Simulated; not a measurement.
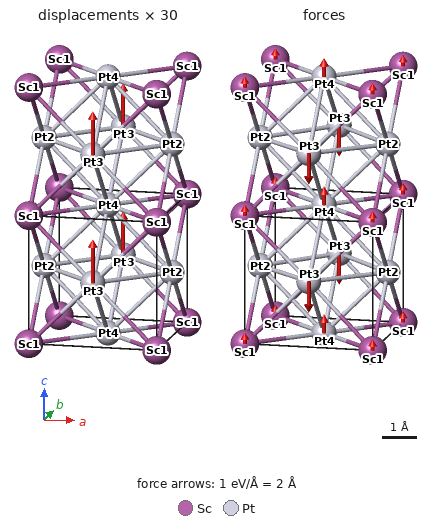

Left: a symmetric starting cell of ScPt3, with red arrows for the displacements applied to it. Right: the displaced structure with the computed forces. A ball-and-stick model of the cell of the calculation, repeated 1 × 1 × 2 with one cell outlined, seen slightly off an axis.

Level of theory: DFT PBEsol, scalar-relativistic, plane waves, PAW. Set-up: plane-wave cutoff 420 eV; k-point mesh 10 × 10 × 10; occupations gaussian; smearing width 0.1 eV; no spin polarisation.

### Where do the forces point?

A single atom, Pt3, is moved by 0.05 Å along +c. No relaxation follows. The starting cell wasn't computed here and needn't be at equilibrium, so the pressure needn't be due to the change alone. Near-neighbour distances before and after: Pt–Sc 2.796 → 2.764 to 2.828 Å, Pt–Pt 2.796 → 2.764 to 2.828 Å. The space group (tolerance 0.01 Å) goes from Pm-3m (No. 221) to Pmm2 (No. 25). The pressure is −0.3 GPa (not all of it need come from the change, since the unchanged cell can be under pressure at this level too). The largest force is 0.48 eV/Å, on Pt3, along −c. The forces mostly point back along the displacements (cosine −0.82).

The PBEsol single point behind this (4 atoms in its input) took 77 s on one thread (processor not recorded). Launch command: `dft run input.yaml --threads 1 --pin off --max-ram 1331MiB --backend cpu --events-out ev --progress --plain --runs-dir out`. The program was a development build.
